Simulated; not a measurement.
System: MgS, space group Fm-3m (No. 225).

Starting cell:
```yaml
crystal:
  lattice:
    - [0.00000, 2.60165, 2.60165]
    - [2.60165, 0.00000, 2.60165]
    - [2.60165, 2.60165, 0.00000]
  atoms:
    - { symbol: Mg, position: [0.00000, 0.00000, 0.00000] }
    - { symbol: S, position: [0.50000, 0.50000, 0.50000] }
```

Method: biaxial strain in the xy plane and strain along z of a crystal, fractional coordinates fixed, by plane-wave density functional theory with PAW datasets, free energies less that of the undisturbed cell, pressure positive in compression. Level: PBEsol, no spin polarisation.

```csv
setting,value
wave cutoff,420 eV
k mesh,8×8×8
occupations,Gaussian
smearing width,0.05 eV
k shift,"(0, 0, 0) (mesh steps)"
start,as given
```

Describe the result: the map of the energy change and pressure over strain zz and strain xx = yy. The grid: strain zz −0.03, −0.015, 0, 0.015, 0.03 ; strain xx = yy −0.03, −0.015, 0, 0.015, 0.03.

At the origin the energy is lower than all eight neighbouring grid points, so a minimum lies at or close to the given structure. The energy change is least, 0.00 meV/atom, at strain zz of 0 and strain xx = yy of 0, and largest, 39.68 meV/atom, at strain zz of 0.03 and strain xx = yy of 0.03. Near the origin the softest direction lies along strain zz, turned by about 18° so that strain xx = yy takes the opposite sign; the curvature across the valley is 3.3 times that along it. The pressure is least, −6.42 GPa, at strain zz of 0.03 and strain xx = yy of 0.03, and largest, 7.26 GPa, at strain zz of −0.03 and strain xx = yy of −0.03.

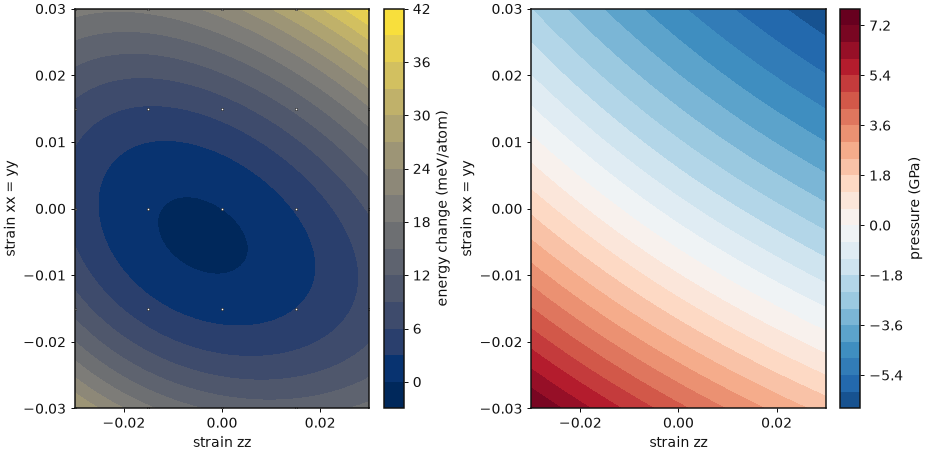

Keep in mind: reference crystal is not relaxed.

Run times: 25 of the runs behind this (PBEsol single point; inputs of 2 atoms) took 0.52 to 1.6 s of wall time each (median 0.84 s), on one thread of Arm Neoverse N1 (where recorded). Launch command of the longest: `dft run input.yaml --threads 1 --pin off --max-ram 2560MiB --backend cpu --events-out ev --progress --plain --runs-dir out`. Some hosts were shared with other jobs. The program was a development build.
